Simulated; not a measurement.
Geometry relaxation of WTe₂

WTe₂ (P6₃/mmc, 6 atoms in the cell), computed with DFT PBE+D3(BJ), scalar-relativistic, plane waves, PAW, no spin polarisation.

The structure derives from a Materials Project entry.

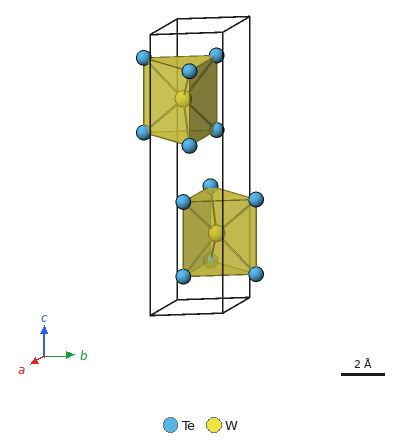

Fig. 1: The starting structure (polyhedral view of the cell of the calculation, seen slightly off an axis; polyhedra are completed across the faces of the cell). An atom can appear more than once, as a periodic image.

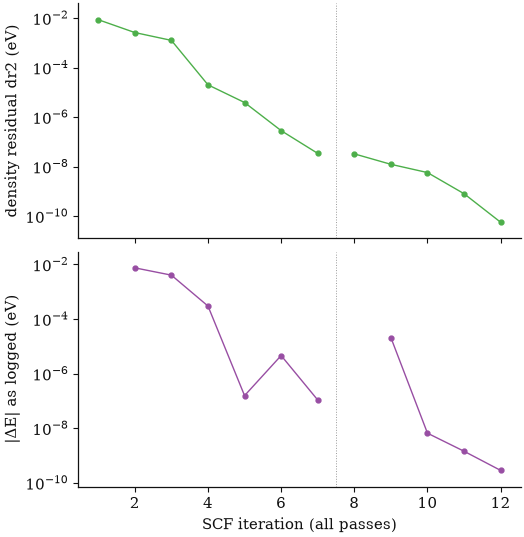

Fig. 2: Convergence of the self-consistent field: density residual dr2 and size of the energy change against the SCF iteration. The dotted lines part the SCF passes of the relaxation: geometry steps, rejected trials and re-solves on a re-selected basis. The passes take 7 and 5 iterations.

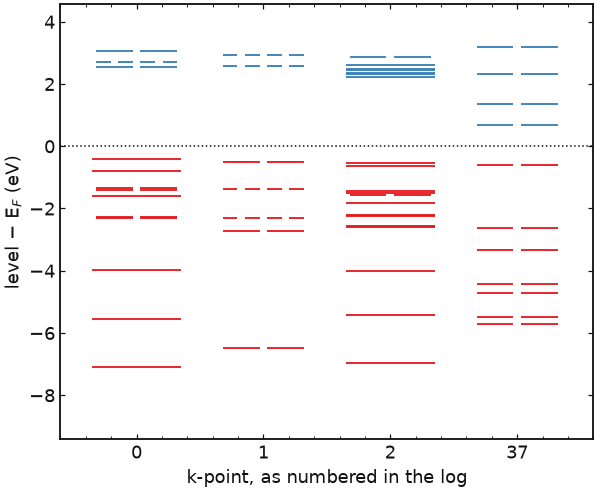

Fig. 3: Kohn–Sham levels near the Fermi level (dotted) at the few k-points that the log prints; levels within 0.02 eV of each other stand side by side. Among these points the highest filled and lowest empty levels are 1.10 eV apart; the gap on the full mesh, 0.77 eV, has an edge at a point that isn't printed.

These pictures come from the run below.

**Input file**
```yaml
crystal:
  lattice:
    - [3.499898408, 0.0, 0.0]
    - [-1.749949204, 3.031000932, 0.0]
    - [0.0, 0.0, 13.7428122787]
  atoms:
    - { symbol: Te, position: [0.3333333333, 0.6666666667, 0.8828370351] }
    - { symbol: Te, position: [0.6666666667, 0.3333333333, 0.1171629649] }
    - { symbol: Te, position: [0.6666666667, 0.3333333333, 0.3828370351] }
    - { symbol: Te, position: [0.3333333333, 0.6666666667, 0.6171629649] }
    - { symbol: W, position: [0.3333333333, 0.6666666667, 0.25] }
    - { symbol: W, position: [0.6666666667, 0.3333333333, 0.75] }
basis:
  ecutwfc: 420
kpoints:
  mp_grid: { grid: [12, 12, 2] }
hamiltonian:
  xc: pbe
  dispersion: d3bj
scf:
  occupations: { method: gaussian, width: 0.02 }
output:
  forces: true
  stress: true
  eigenvalues: true
relax:
  adjacent_minimum: "off"
  f_tol: 0.005
  max_steps: 80
  cell: { stress_tol: 0.05 }
```

Launched with:
```bash
dft run input.yaml --threads 4 --pin off --max-ram 10240MiB --backend cpu --events-out ev --progress --plain --runs-dir out
```

**Output**
```
Engine: dft, x86_64-unknown-linux-gnu
Pseudopotentials: kind: paw
Pseudopotential: Te, paw, valence charge 16, recommended cutoff 420 eV (normal), Te.paw
Pseudopotential: W, paw, valence charge 14, recommended cutoff 420 eV (normal), W.paw
Functional definition: PBE
  parameter kappa = 0.804
  parameter beta = 0.06672455060314922
  exchange = pbe_x(kappa = kappa, mu = beta*pi^2/3)
  correlation = pbe_c(beta = beta)
Crystal: 6 atoms, lattice volume = 145.786 Å³
Basis set: ecut = 420 eV, 2835 PW (Γ), exchange–correlation on 48×48×192 points (8 copies of the dense FFT grid, shifted against one another)
Bands: 56, of which v1, the nominal top of the filled ones, is band 46 counted from 1 (45 counted from 0)
Symmetry: 24 space group operations
Space group: P63/mmc (ITA 194), of the structure as read, at distance tolerance 5.3e-5 Å
k-points: 38 of 288
Non-local potential: Te, projectors of the file, l = 0: 2, l = 1: 2, l = 2: 2, l = 3: 2
Non-local potential: W, projectors of the file, l = 0: 3, l = 1: 2, l = 2: 2, l = 3: 1
PAW form: soft (Blöchl's): semilocal exchange-correlation on the pseudo side does not see the compensation charge
PAW one-centre angular grid: Te, 590 points (default); XC on 64 Gauss nodes
PAW one-centre angular grid: W, 590 points (default); XC on 64 Gauss nodes
Initial density: superposition of atomic densities (neutral atoms: chi_scale 0, normalization atom), corrected by the library's trained network
Initial wavefunctions: pseudopotential atomic-orbital guess
Functional: x = pbe(κ = 0.804, μ = 0.2195149727645171), c = pbe(β = 0.06672455060314922)
SCF iter   1: F=—  HF=-48692.996466 eV  |F-HF|=—  |Δ(HF+E_count)|=         —  Δρ=4.04e-3  dr2=8.57e-3  ethr=1.77e-3  ⟨swp⟩=7.5  Hψ=9483  notcnv=0  defer=3
preconditioner: auto → Resta (q_TF=auto, 2.527 Å⁻¹)  ε∞=6.6  [insulator: Δε(μ)=0.770 eV  Ē_g=7.803 eV  σ=0.020 eV  W_gap=1.00  n_scr=52 (ndim 8)  ℏωp=18.5 eV  f_vac=0.013  D(μ)=0.00/eV (n_scr^D=0)  ε∞_Penn≈6.6]
SCF iter   2: F=—  HF=-48693.003966 eV  |F-HF|=—  |Δ(HF+E_count)|=   7.50e-3  Δρ=2.35e-3  dr2=2.59e-3  ethr=9.32e-6  ⟨swp⟩=2.0  Hψ=4464  notcnv=0  defer=111
SCF iter   3: F=—  HF=-48693.008020 eV  |F-HF|=—  |Δ(HF+E_count)|=   4.05e-3  Δρ=7.93e-4  dr2=1.25e-3  ethr=2.81e-6  ⟨swp⟩=2.0  Hψ=2915  notcnv=0  defer=111
SCF iter   4: F=—  HF=-48693.008318 eV  |F-HF|=—  |Δ(HF+E_count)|=   2.99e-4  Δρ=1.08e-4  dr2=2.00e-5  ethr=1.36e-6  ⟨swp⟩=2.0  Hψ=2533  notcnv=0  defer=111
SCF iter   5: F=—  HF=-48693.008318 eV  |F-HF|=—  |Δ(HF+E_count)|=   1.56e-7  Δρ=4.39e-5  dr2=3.86e-6  ethr=2.17e-8  ⟨swp⟩=2.0  Hψ=2695  notcnv=0  defer=111
SCF iter   6: F=—  HF=-48693.008323 eV  |F-HF|=—  |Δ(HF+E_count)|=   4.59e-6  Δρ=1.24e-5  dr2=2.82e-7  ethr=4.20e-9  ⟨swp⟩=2.0  Hψ=2698  notcnv=0  defer=111
SCF iter   7: F=-48693.008323 eV  HF=-48693.008323 eV  |F-HF|=1.47e-9  |Δ(HF+E_count)|=   1.08e-7  Δρ=4.21e-6  dr2=3.40e-8  ethr=1.09e-10  ⟨swp⟩=10.1  Hψ=8453  notcnv=0
SCF 1 converged in 7 iterations: F = -48693.008323 eV  dr2 = 3.40e-8
  greatest PAW one-centre occupation: 0.999 electrons in one spin orbital (limit 2), on the W atom at site 5 (counted from 0), in its partial waves of l = 0
relax step   1: F+E_penalty+E_count = -48693.00832291 eV  Δ(F+E_penalty+E_count) = +0.000e0 eV  max|allowed force component| = 7.079e-4 eV/Å  Δτ_max = 0.0000 Å  P = -0.005 GPa  Ω = 145.786 Å³  (7 SCF iters, dr2 threshold 1.00e-7 eV, accepted)
Initial density: handed on by an earlier stage of this run
Initial wavefunctions: pseudopotential atomic-orbital guess (no wavefunctions were taken with the density)
iter 1 solved again at ethr=7.75e-8 eV; its pass at ethr=3.10e-3 eV (dr2=7.13e-5 eV) is discarded
SCF iter   1: F=—  HF=-48693.008344 eV  |F-HF|=—  |Δ(HF+E_count)|=         —  Δρ=4.19e-6  dr2=3.25e-8  ethr=7.75e-8  ⟨swp⟩=3.9  Hψ=14871  notcnv=0
preconditioner: auto → Resta (q_TF=auto, 2.527 Å⁻¹)  ε∞=6.6  [insulator: Δε(μ)=0.771 eV  Ē_g=7.802 eV  σ=0.020 eV  W_gap=1.00  n_scr=52 (ndim 8)  ℏωp=18.5 eV  f_vac=0.010  D(μ)=0.00/eV (n_scr^D=0)  ε∞_Penn≈6.6]
SCF iter   2: F=—  HF=-48693.008323 eV  |F-HF|=—  |Δ(HF+E_count)|=   2.09e-5  Δρ=2.59e-6  dr2=1.23e-8  ethr=3.54e-11  ⟨swp⟩=3.1  Hψ=4458  notcnv=0
SCF iter   3: F=—  HF=-48693.008323 eV  |F-HF|=—  |Δ(HF+E_count)|=   6.56e-9  Δρ=1.42e-6  dr2=5.71e-9  ethr=1.34e-11  ⟨swp⟩=2.0  Hψ=2691  notcnv=0
SCF iter   4: F=—  HF=-48693.008323 eV  |F-HF|=—  |Δ(HF+E_count)|=   1.43e-9  Δρ=4.35e-7  dr2=7.99e-10  ethr=6.21e-12  ⟨swp⟩=2.0  Hψ=2671  notcnv=0
SCF iter   5: F=-48693.008323 eV  HF=-48693.008323 eV  |F-HF|=1.46e-11  |Δ(HF+E_count)|=  2.84e-10  Δρ=1.37e-7  dr2=5.62e-11  ethr=1.00e-12  ⟨swp⟩=4.2  Hψ=7859  notcnv=0
SCF 2 converged in 5 iterations: F = -48693.008323 eV  dr2 = 5.62e-11
relax step   2: F+E_penalty+E_count = -48693.00832292 eV  Δ(F+E_penalty+E_count) = -1.149e-8 eV  max|allowed force component| = 7.199e-4 eV/Å  Δτ_max = 0.0000 Å  P = -0.004 GPa  Ω = 145.786 Å³  stress off target by 1.07e-2 GPa  SCF on the basis re-selected at this cell (its energy is not comparable with the rows above)  (5 SCF iters)
basis re-selected at this cell: Δ(F+E_penalty+E_count) = -1.149e-8 eV, ΔP = +0.000 GPa vs the last step (what re-selecting the basis moved, of the pressure what is left beyond the Pulay correction that the steps carried, after the strain that the cell walked since its last selection, with what the two solves' SCF thresholds leave and, on support functions, any second-order correction that the steps lacked; it is no measure of the basis error at this ecutwfc). This SCF's stress stands 1.07e-2 GPa from its target on what of the cell is left free (relax.cell.stress_tol is 5.00e-2 GPa) and its largest allowed force component is 7.20e-4 eV/Å (relax.f_tol is 5.00e-3 eV/Å): within both
SCF converged after 5 iterations
Free energy (F): -48693.008323 eV
Harris-Foulkes:  -48693.008323 eV  (|F-HF|=1.46e-11)
Internal energy: -48693.008323 eV  (E = F + TS)
E sigma→0 (E₀):  -48693.008323 eV
Fermi energy:    13.883817 eV
--- Per-component energies (eV) ---
  E_band       = -1158.035607
  E_kinetic    = 1628.702728
  E_local      = -6547.237150  (includes V_loc(G=0)·N_el)
  E_nonlocal   = -1236.542291
  E_hartree    = 3833.944695
  E_xc         = -1033.049536
  E_vxc        = -897.172996  (∫ρ·V_xc dr)
  E_paw        = -35776.951539  (= ΣΔE_a)
  E_vpaw       = -1773.674803  (= ΣTr[D̂ρ^β])
  E_aug_tail   = -0.000763  (compensation charges beyond the density's cutoff)
  E_ewald      = -9558.584997
  E_disp       = -3.289469  (pairwise vdW)
  E_smearing   = -0.000000  (= −TS)
  E_closure    = 0.000000  (closes the sum)
  Σ components = -48693.008323   (vs F -48693.008323, Δ=0.00e0)
--- Forces (eV/Å), atoms counted from 1 ---
  atom   1  Te    -0.00000000     0.00000000     0.00071992
  atom   2  Te    -0.00000000    -0.00000000    -0.00071992
  atom   3  Te    -0.00000000    -0.00000000     0.00071992
  atom   4  Te    -0.00000000     0.00000000    -0.00071992
  atom   5  W     -0.00000000     0.00000000     0.00000000
  atom   6  W      0.00000000     0.00000000     0.00000000
  max |Σ_I F_I| component: 2.31e-17 eV/Å
--- Stress (GPa, compression-positive) ---
       -0.001366       0.000000      -0.000000
       -0.000000      -0.001366      -0.000000
       -0.000000      -0.000000      -0.010656
  P = ⅓ Tr σ = -0.0045 GPa (-0.045 kbar)
--- Band table (eV; the first three rows and the last of 38) ---
  k-point 0: bands = ["-60.4789", "-60.4789", "-24.7592", "-24.7592", "-24.7136", "-24.7136", "-24.7136", "-24.7136", "-23.3219", "-23.3219", "-23.3214", "-23.3214", "-23.3098", "-23.3098", "-23.3096", "-23.3096", "-23.2670", "-23.2670", "-23.2644", "-23.2644", "-23.2604", "-23.2584", "-23.2523", "-23.2523", "-23.2521", "-23.2504", "-23.2504", "-23.2502", "-0.0726", "0.3083", "0.9281", "1.5796", "6.7892", "8.3243", "9.9104", "11.5713", "11.5713", "11.5948", "11.5948", "12.2858", "12.4794", "12.4794", "12.5377", "12.5377", "13.0770", "13.4685", "16.4288", "16.4288", "16.5887", "16.5887", "16.5937", "16.5937", "16.9454", "16.9454", "18.5824", "19.3023"]
  k-point 1: bands = ["-60.4789", "-60.4789", "-24.7592", "-24.7592", "-24.7136", "-24.7136", "-24.7136", "-24.7136", "-23.3216", "-23.3216", "-23.3216", "-23.3216", "-23.3097", "-23.3097", "-23.3097", "-23.3097", "-23.2658", "-23.2658", "-23.2658", "-23.2658", "-23.2595", "-23.2595", "-23.2513", "-23.2513", "-23.2513", "-23.2513", "-23.2510", "-23.2510", "0.0713", "0.0713", "1.2928", "1.2928", "7.3839", "7.3839", "11.1473", "11.1473", "11.5827", "11.5827", "11.5827", "11.5827", "12.5087", "12.5087", "12.5087", "12.5087", "13.3747", "13.3747", "16.4586", "16.4586", "16.4586", "16.4586", "16.8185", "16.8185", "16.8185", "16.8185", "19.0364", "19.0364"]
  k-point 2: bands = ["-60.4787", "-60.4787", "-24.7606", "-24.7606", "-24.7204", "-24.7204", "-24.7157", "-24.7157", "-23.3204", "-23.3204", "-23.3200", "-23.3199", "-23.3105", "-23.3104", "-23.3089", "-23.3087", "-23.2672", "-23.2657", "-23.2645", "-23.2633", "-23.2595", "-23.2589", "-23.2520", "-23.2517", "-23.2513", "-23.2513", "-23.2497", "-23.2494", "0.0334", "0.4139", "1.0043", "1.6443", "6.9130", "8.4440", "9.8767", "11.2869", "11.3281", "11.6534", "11.6867", "12.0556", "12.3210", "12.3228", "12.3903", "12.4559", "13.2456", "13.3463", "16.1191", "16.1947", "16.2397", "16.3308", "16.3569", "16.4971", "16.7498", "16.7625", "19.0774", "19.7502"]
  k-point 37: bands = ["-60.4746", "-60.4746", "-24.7951", "-24.7951", "-24.7821", "-24.7821", "-24.7813", "-24.7813", "-23.3097", "-23.3097", "-23.3084", "-23.3084", "-23.3060", "-23.3060", "-23.2953", "-23.2953", "-23.2724", "-23.2724", "-23.2722", "-23.2722", "-23.2399", "-23.2399", "-23.2395", "-23.2395", "-23.2376", "-23.2376", "-23.2308", "-23.2308", "2.7536", "2.7536", "2.9425", "2.9425", "8.1663", "8.1663", "8.4048", "8.4048", "9.1651", "9.1651", "9.4568", "9.4568", "10.5584", "10.5584", "11.2419", "11.2419", "13.2645", "13.2645", "14.5697", "14.5697", "15.2315", "15.2315", "16.2131", "16.2131", "17.0756", "17.0756", "18.4897", "18.4897"]
--- Relaxed structure (1 steps of the walk, 1 accepted, 1 SCFs on fresh bases) ---
  F+E_penalty+E_count = -48693.00832292 eV   max|allowed force component| = 7.199e-4 eV/Å   (the final SCF, on the basis selected at the relaxed cell)
  cell:  # Å, volume = 145.7864 Å³
    - [3.4998984080042064, 0.0, 0.0]
    - [-1.7499492040021032, 3.031000931996357, 0.0]
    - [0.0, 0.0, 13.7428122787]
  atoms:
    - { symbol: Te, position: [0.3333333333333333, 0.6666666666666666, 0.8828370351] }
    - { symbol: Te, position: [0.6666666666666666, 0.3333333333333333, 0.11716296490000001] }
    - { symbol: Te, position: [0.6666666666666666, 0.3333333333333333, 0.3828370351] }
    - { symbol: Te, position: [0.3333333333333333, 0.6666666666666666, 0.6171629649] }
    - { symbol: W, position: [0.3333333333333333, 0.6666666666666666, 0.25] }
    - { symbol: W, position: [0.6666666666666666, 0.3333333333333333, 0.75] }
```

**Trajectory as extended XYZ (Å, eV, eV/Å), 2 frames, from step=1 to step=2**
```
6
Lattice="3.4999 0.0000 0.0000 -1.7499 3.0310 0.0000 0.0000 0.0000 13.7428" Properties=species:S:1:pos:R:3:forces:R:3 step=1 energy=-48693.00832 pressure_GPa=-0.00
Te    0.0000    2.0207   12.1327    0.0000   0.0000   0.0007
Te    1.7499    1.0103    1.6101    0.0000   0.0000  -0.0007
Te    1.7499    1.0103    5.2613    0.0000   0.0000   0.0007
Te    0.0000    2.0207    8.4816    0.0000   0.0000  -0.0007
W     0.0000    2.0207    3.4357    0.0000   0.0000   0.0000
W     1.7499    1.0103   10.3071    0.0000   0.0000   0.0000
6
Lattice="3.4999 0.0000 0.0000 -1.7499 3.0310 0.0000 0.0000 0.0000 13.7428" Properties=species:S:1:pos:R:3:forces:R:3 step=2 energy=-48693.00832 pressure_GPa=-0.00
Te    0.0000    2.0207   12.1327    0.0000   0.0000   0.0007
Te    1.7499    1.0103    1.6101    0.0000   0.0000  -0.0007
Te    1.7499    1.0103    5.2613    0.0000   0.0000   0.0007
Te    0.0000    2.0207    8.4816    0.0000   0.0000  -0.0007
W     0.0000    2.0207    3.4357    0.0000   0.0000   0.0000
W     1.7499    1.0103   10.3071    0.0000   0.0000   0.0000
```

**Summary**

| quantity | value |
| --- | --- |
| outcome | converged |
| space group (tolerance 0.01 Å) | P6₃/mmc (194) |
| electrons treated | 92 |
| free energy | −48693.0083 eV |
| Fermi energy | 13.884 eV |
| gap on the k-point mesh | 0.77 eV |
| pressure | 0.00 GPa |
| final volume | 145.79 Å³ |
| largest force (length of the vector) at the end | 0.001 eV/Å |
| final cell | a = 3.500 Å, b = 3.500 Å, c = 13.743 Å, α = 90.00°, β = 90.00°, γ = 120.00° |
| hardware | 4 threads of Oxide Virtual Turin-like (Zen 5), 32 GiB of memory available, shared host |
| wall time | 8.6 s (CPU time 30 s) |
| peak memory | 0.69 GiB |

Spin–orbit coupling is left out, which matters for W.
